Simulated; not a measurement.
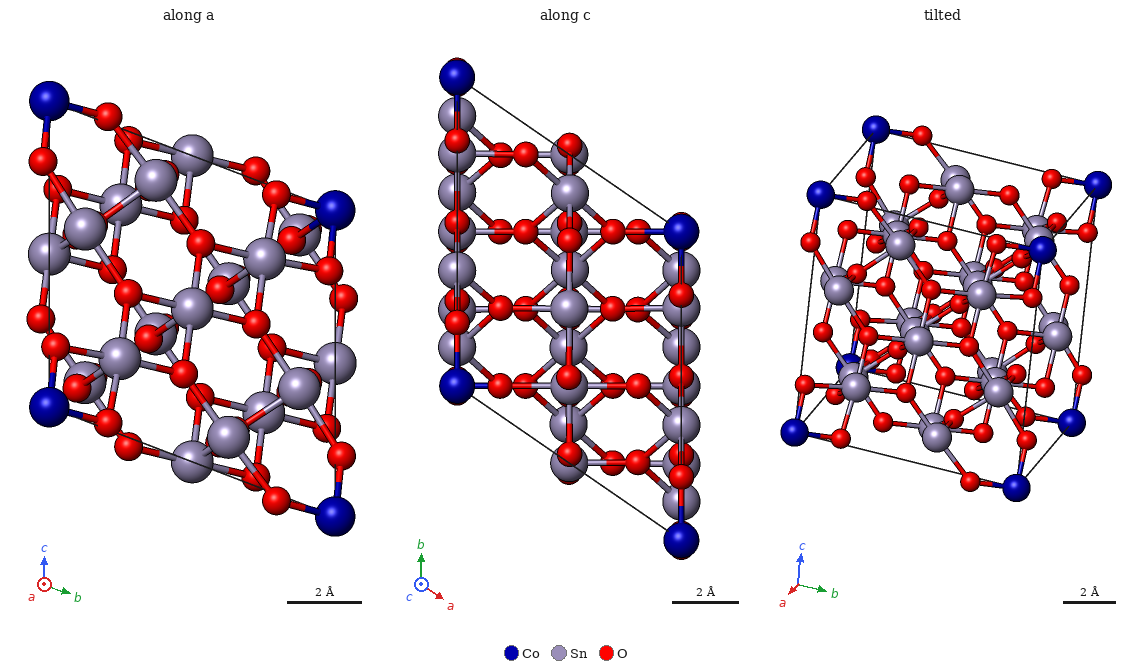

We look at a ball-and-stick model of the crystal along the a axis, along the c axis and slightly off an axis. One simulation cell is framed, with atoms on its boundary repeated.

Summary of the structure:

Its composition is CoSn$_{15}$O$_{32}$. The cell comprises 1 formula unit: 1 Co, 15 Sn, 32 O. Each Co atom is coordinated by six O in a distorted octahedral arrangement at about 1.9 to 2.1 Å. About every Sn there are six O in a distorted octahedral arrangement at about 2.1 to 2.2 Å. The bonds build a three-dimensional framework.

The cell started as a structure listed in the Materials Project, repeated into a supercell with a point defect put in. The atoms were relaxed in a fixed cell with the program, DFT PBE, scalar-relativistic, plane waves, PAW.

A run of the PBE relaxation behind this (48 atoms in its input) took 7.4 min of wall time on 4 threads of Arm Neoverse V1, with a peak memory of 3.3 GiB. The host was shared, so the time is rough. The program was a development build.
